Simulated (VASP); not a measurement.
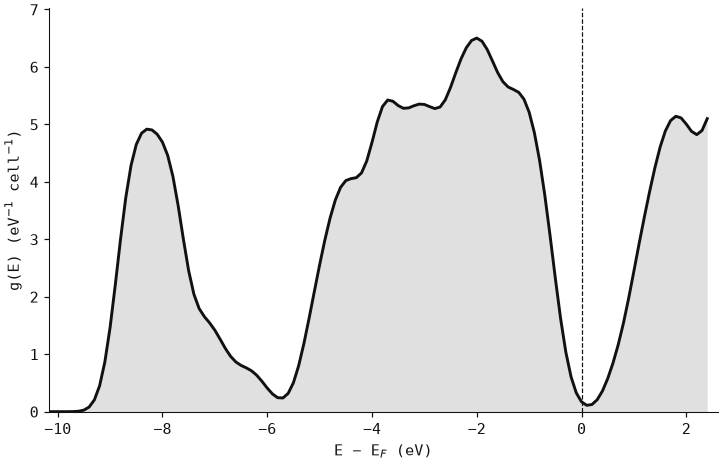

Density of states. Energies are counted from the Fermi level. The DOS curve is built from the levels of the k mesh with Gaussians 0.55 eV wide, which also blur the band edges; ripples of that width can come from the mesh.

System: GeSe, space group Pnma (No. 62), 8 atoms in the cell.

```cif
data_structure
_symmetry_space_group_name_H-M 'Pnma'
_symmetry_Int_Tables_number 62
_cell_length_a 10.9656
_cell_length_b 3.8828
_cell_length_c 4.4200
_cell_angle_alpha 90.000
_cell_angle_beta 90.000
_cell_angle_gamma 90.000
_cell_volume 188.19
loop_
_atom_site_label
_atom_site_type_symbol
_atom_site_symmetry_multiplicity
_atom_site_Wyckoff_symbol
_atom_site_fract_x
_atom_site_fract_y
_atom_site_fract_z
_atom_site_occupancy
Ge1 Ge 4 c 0.12339 0.75000 0.88752 1
Se1 Se 4 c 0.85489 0.75000 0.50186 1
```

Method: LDA, VASP PAW LDA potentials, release 64 (Ge_d, Se), no spin polarisation, no spin-orbit coupling, 4×8×6 k mesh, 520 eV cutoff, Gaussian smearing of 0.03 eV (VASP 6.6.1).

Q: Is there a gap at the Fermi level, and how wide?

A: There is a gap; over the k points computed it is 0.64 eV (indirect; the smallest direct gap on the k mesh is 0.87 eV).

Spin-orbit coupling is left out, which matters for Se and Ge. LDA, GGA and most meta-GGA functionals understate gaps. The cell is at −4 GPa in this functional. The cell was derived from a database entry in an earlier step, so it needn't be the measured one.

The LDA band structure behind this (8 atoms in its input) took 23 min of wall time on 2 MPI ranks of Intel Xeon Platinum 8375C (Ice Lake). The command was `mpirun -np 2 vasp_std > vasp.out`. The host was shared, so the time is rough.
